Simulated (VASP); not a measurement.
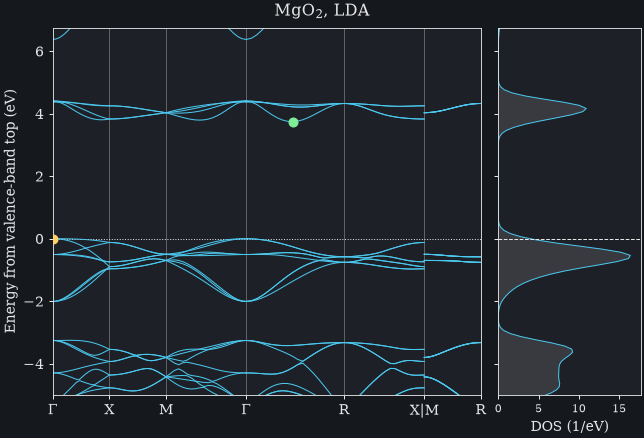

What does this figure show?

Band structure and density of states of MgO2, space group Pa-3, 12 atoms in the cell (cubic a = 4.829 Å). Level of theory: LDA, VASP PAW LDA potentials, release 64 (Mg, O), no spin polarisation, no spin-orbit coupling, 6×6×6 k mesh, 520 eV cutoff; code VASP. Energies are counted from the top of the valence band. The DOS curve is built from the levels of the k mesh with Gaussians 0.55 eV wide, which also blur the band edges; ripples of that width can come from the mesh.

The material is gapped. The gap along this path is 3.75 eV and indirect, from the valence-band top at Γ to the conduction-band bottom between Γ and R; the smallest direct gap is 3.87 eV, between Γ and X. At X the lowest conduction band lies only 0.08 eV higher. Two bands meet at the valence-band top at Γ: it is doubly degenerate (spin aside). The top valence band spans 0.6 eV and the lowest conduction band 0.6 eV. The direct gaps are 4.53 eV at M, 3.95 eV at X and 4.37 eV at Γ.

LDA, GGA and most meta-GGA functionals understate gaps. The cell is a database's computed one.

Run time: the LDA band structure behind this (12 atoms in its input) took 3.9 min on one MPI rank of Intel Xeon 6975P-C (Granite Rapids). Launch command: `mpirun -np 1 vasp_std > vasp.out`. The host was shared, so the time is rough.
